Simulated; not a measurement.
# GaN: what the fields show

The calculation's input:

```
crystal:
  lattice:
    - [0.0, 2.135235, 2.135235]
    - [2.135235, 0.0, 2.135235]
    - [2.135235, 2.135235, 0.0]
  atoms:
    - { symbol: Ga, position: [0.0, 0.0, 0.0] }
    - { symbol: "N", position: [0.5, 0.5, 0.5] }
hamiltonian:
  xc: r2scanh
  pseudopotentials: { kind: paw }
kpoints:
  mp_grid: { grid: [6, 6, 6] }
  band_path:
    path:
      - [[0.0, 0.0, 0.0], [0.5, 0.0, 0.5], [0.5, 0.25, 0.75], [0.375, 0.375, 0.75], [0.0, 0.0, 0.0], [0.5, 0.5, 0.5], [0.625, 0.25, 0.625], [0.5, 0.25, 0.75], [0.5, 0.5, 0.5], [0.375, 0.375, 0.75]]
      - [[0.625, 0.25, 0.625], [0.5, 0.0, 0.5]]
    npoints: 4
scf:
  occupations: { method: fermi_dirac, width: 0.05 }
  n_extra_bands: 6
output:
  forces: true
  stress: true
  eigenvalues: true
  fatbands: false
  write_density: true
  write_potential: true
  elf: true
  volumetric_format: npy
```

Below, planes, directions and counts refer to the conventional cell (a = 4.27 Å, b = 4.27 Å, c = 4.27 Å, α = 90.00°, β = 90.00°, γ = 90.00°).

Space group Fm-3m; a cell that goes back to a database of computed crystals (as listed there, or changed since), not necessarily the ambient phase; computed pressure about −11 GPa in this cell.

Level of theory: Kohn-Sham DFT of a periodic cell, r2SCANh, built-in PAW.

The density is the valence pseudo-density of a PAW calculation; it isn't the true density close to the nuclei.

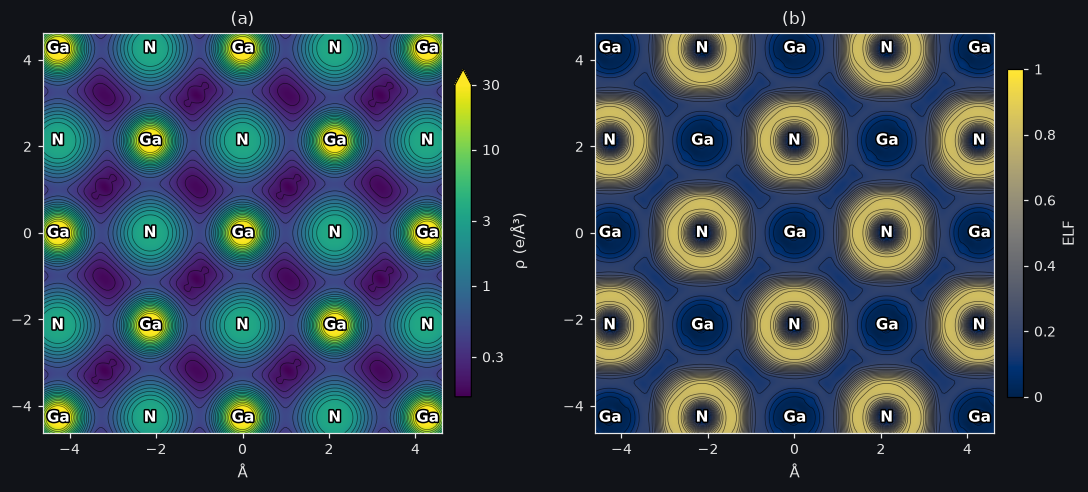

Figure 1. (a) valence pseudo-density; (b) electron localisation function on the (010) plane of the conventional cell.

Q: What do the fields say about this system?

A:
- The section cuts through Ga and N sites.
- Ga–N (2.14 Å): the density is about 0.5 e/Å³ at the midpoint; the ELF peaks at about 0.85 in the valence shell of N, 0.7 Å from its nucleus, and is about 0.40 at the midpoint.
- Between the atoms the lowest density in this plane is 0.15 e/Å³.

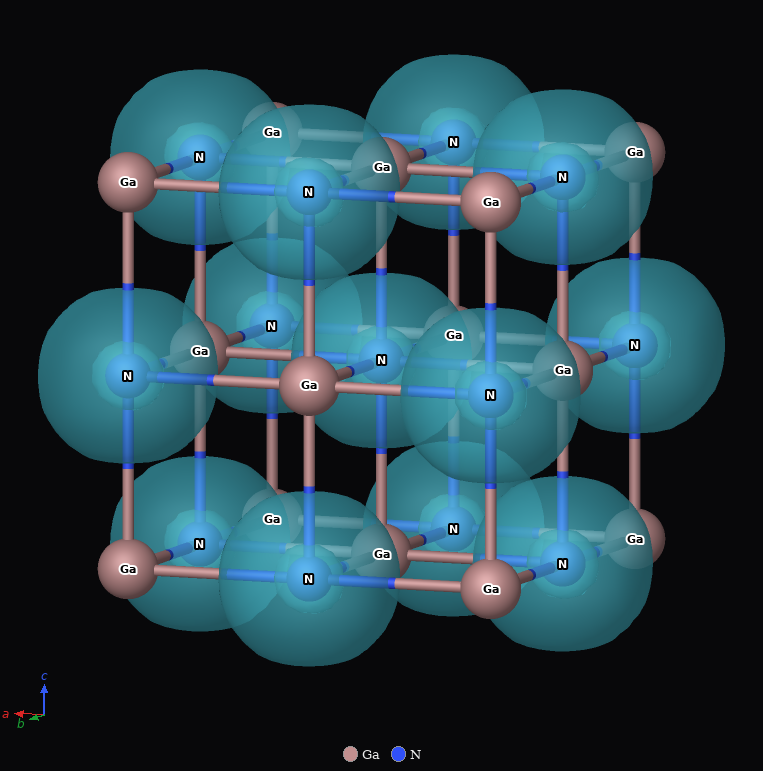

Figure 2. Isosurface of the ELF at 0.6 (cyan), seen at an oblique angle. Core shells and regions of very low density are left out. Sticks mark near contacts.

Q: Where are the electrons localised?

A: The ELF exceeds this value in four regions wrapped around N (the valence shell of each), counted in one cell of 8 atoms. Regions shared between cells count once.

Q: Does the calculation give a band gap?

A: It is gapped, with a Kohn–Sham gap of 1.6 eV on the k-point mesh, an upper bound to the gap of this method.

The r2SCANh band structure behind this (2 atoms in its input) took 44 s (wall time) on one NVIDIA H100 GPU, with 2 threads of AMD EPYC 7R13 (Zen 3). The host was shared, and the program was a development build.
